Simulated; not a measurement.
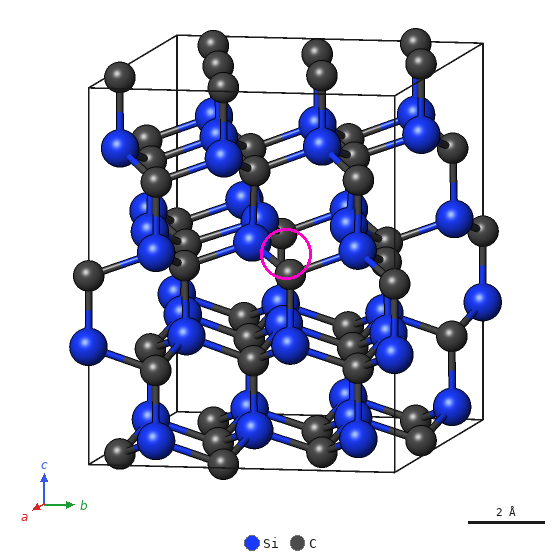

Structure drawing (ball-and-stick), viewed slightly off an axis. The edges of the supercell are marked. The host is SiC, in a cell of 64 sites, and the cell carries a charge of -1. A ring marks the defect's site.

Where does the cell differ from the host, and how?

Answer. A carbon vacancy. Around the empty site lie four Si at about 1.6 to 1.9 Å.

Level of theory and settings: DFT PBE, scalar-relativistic, plane waves, PAW, 420 eV cutoff, 2×2×2 k-mesh, Gaussian smearing of 0.01 eV, collinear spins.

Does the calculation give a net moment?

Answer. Yes, a net moment of 1.0 μB per cell in this solution.

The atoms were relaxed in the host's cell with the program, DFT PBE, scalar-relativistic, plane waves, PAW.

The PBE relaxation behind this (63 atoms in its input) took 67 s (wall time) on 8 threads of Intel Xeon at 2.7 GHz, with a peak memory of 4.5 GiB. The machine was shared, and the program was a development build.
